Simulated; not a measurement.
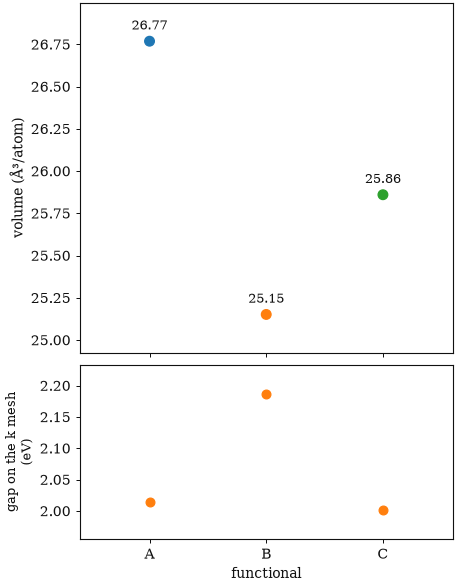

The picture above shows the volume by functional, with the gap on the k mesh below, for Na₂Se, space group Fm-3m (No. 225). The labels are replaced by letters. In alphabetical order the cases are: PBE; PBE+D3(BJ); PBEsol.

Cell as given: a = 4.815 Å, b = 4.815 Å, c = 4.815 Å, α = 60.00°, β = 60.00°, γ = 60.00°; 3 atoms.

Method: volume and cell lengths of one structure relaxed by several density functionals; plane waves with PAW datasets, Γ-centred k mesh. All runs: no spin polarisation.

- occupations: Gaussian
- smearing width: 0.02 eV

The space group named is that of the starting cell.

### Which letter stands for which functional?

A: PBE (26.8 Å³/atom); B: PBE+D3(BJ) (25.2 Å³/atom); C: PBEsol (25.9 Å³/atom).

Cost: 3 of the runs behind this (inputs of 3 atoms) took 12 to 16 s of wall time each, on one thread of Arm Neoverse V1. The hosts were shared, and the program was a development build.
